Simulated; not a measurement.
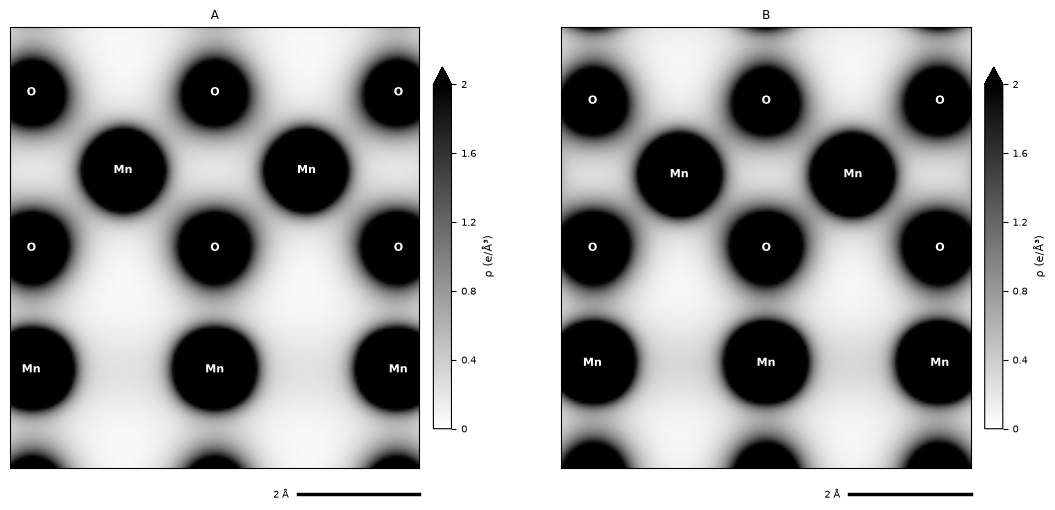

MnO2. The valence charge density (pseudo) of two cells that differ in size, on the (110) plane of each (indices in the axes of the calculation cell), at one length scale and on one colour scale; one has 9.2 and the other 10.9 Å³ an atom.

These are results of an electronic-structure code, DFT PBE, scalar-relativistic, plane waves, PAW, not measurements.

The larger cell:

```cif
data_structure
_symmetry_space_group_name_H-M 'P 1'
_symmetry_Int_Tables_number 1
_cell_length_a 4.5762
_cell_length_b 4.7154
_cell_length_c 3.0248
_cell_angle_alpha 90.000
_cell_angle_beta 90.000
_cell_angle_gamma 90.000
_cell_volume 65.27
loop_
_atom_site_label
_atom_site_type_symbol
_atom_site_fract_x
_atom_site_fract_y
_atom_site_fract_z
_atom_site_occupancy
Mn1 Mn 0.00000 0.00000 0.00000 1
Mn2 Mn 0.50000 0.50000 0.50000 1
O1 O 0.78601 0.17704 0.50000 1
O2 O 0.71399 0.67704 0.00000 1
O3 O 0.28601 0.32296 0.00000 1
O4 O 0.21399 0.82296 0.50000 1
```

The smaller cell: a = 4.331 Å, b = 4.462 Å, c = 2.862 Å, α = 90.00°, β = 90.00°, γ = 90.00°.

### Which panel shows the smaller cell, and what does the compression change?

Panel B is the smaller cell, by 15 % in volume. From the larger cell to the smaller, the shortest Mn–O contact goes from 1.99 to 1.88 Å, and the density at its midpoint from 0.64 to 0.83 e/Å³; the pressure goes from −26 to 6 GPa; the largest moment (Mn) goes from 2.5 to 2.4 μB.

Of two timed runs behind this (PBE single point; inputs of 6 atoms), the shorter took 67 s of wall time and the longer 2.2 min, on one thread of Arm Neoverse V1. Launch command: `dft run input.yaml --threads 1 --pin off --max-ram 2560MiB --backend cpu --events-out ev --progress --plain --runs-dir out`. The hosts were shared with other jobs. The program was a development build.
